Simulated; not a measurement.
Read the following structure.

```
Si Ni
1.0
     5.02129    0.00000    0.00000
     0.00000    3.73067    0.00000
     0.00000    0.00000    7.07589
Si Ni
4 8
Direct
  0.78699 0.75000 0.11463
  0.21301 0.25000 0.88537
  0.28699 0.75000 0.38537
  0.71301 0.25000 0.61463
  0.95942 0.75000 0.79612
  0.04058 0.25000 0.20388
  0.45942 0.75000 0.70388
  0.54058 0.25000 0.29612
  0.83064 0.75000 0.43965
  0.16936 0.25000 0.56035
  0.33064 0.75000 0.06035
  0.66936 0.25000 0.93965
```

Question: Say what kind of structure these coordinates give.

Answer: The material is SiNi2. The lattice is primitive orthorhombic and the space group Pnma (No. 62). One cell contains 4 Si, 8 Ni, 12 atoms in all. Each Si has ten Ni at 2.31 to 2.76 Å. Some metal-metal contacts may not be counted. The bonds build a three-dimensional framework.

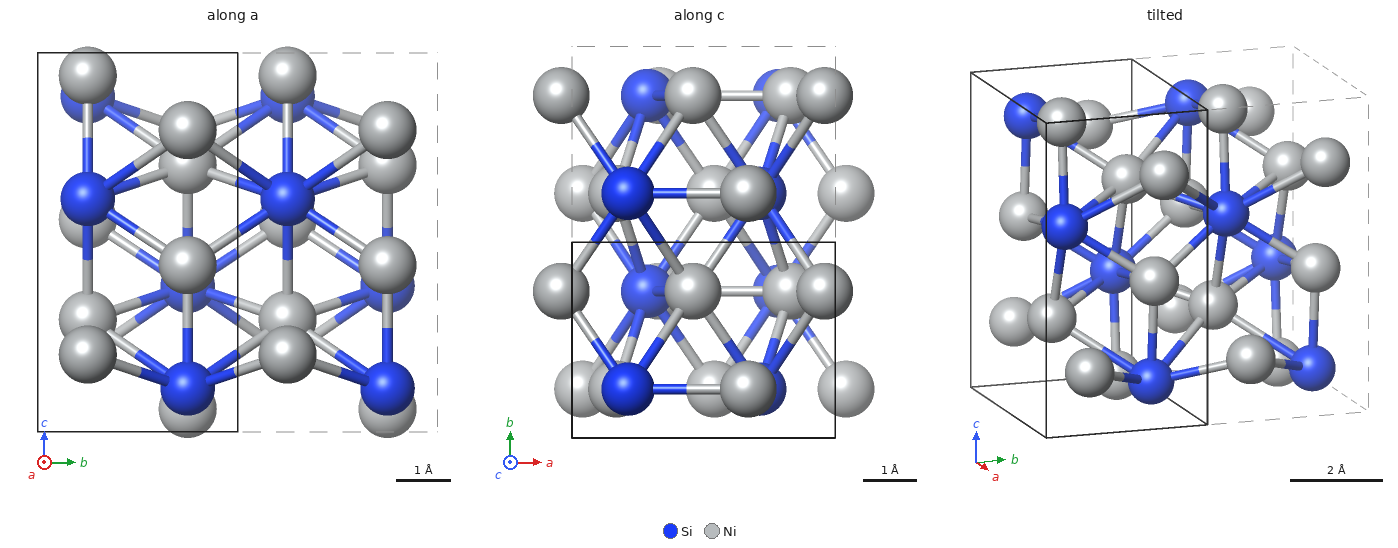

Ball-and-stick drawing of the structure, looking along the a axis, along the c axis and slightly off an axis. A block of 1×2×1 cells is shown, with one conventional unit cell in solid outline.

The structure comes from a structure based on an entry of the Materials Project. Earlier steps of the study may have refined or changed the cell and positions. It was run through an electronic-structure code as a DFT input.

Timing: the PBE single point behind this (12 atoms in its input) took 14 s of wall time on 4 threads of Arm Neoverse V2, with a peak memory of 0.92 GiB. The command was `dft run input.yaml --threads 4 --pin off --max-ram 8192MiB --backend cpu --events-out ev --progress --plain --runs-dir out`. The host was shared, and the program was a development build.
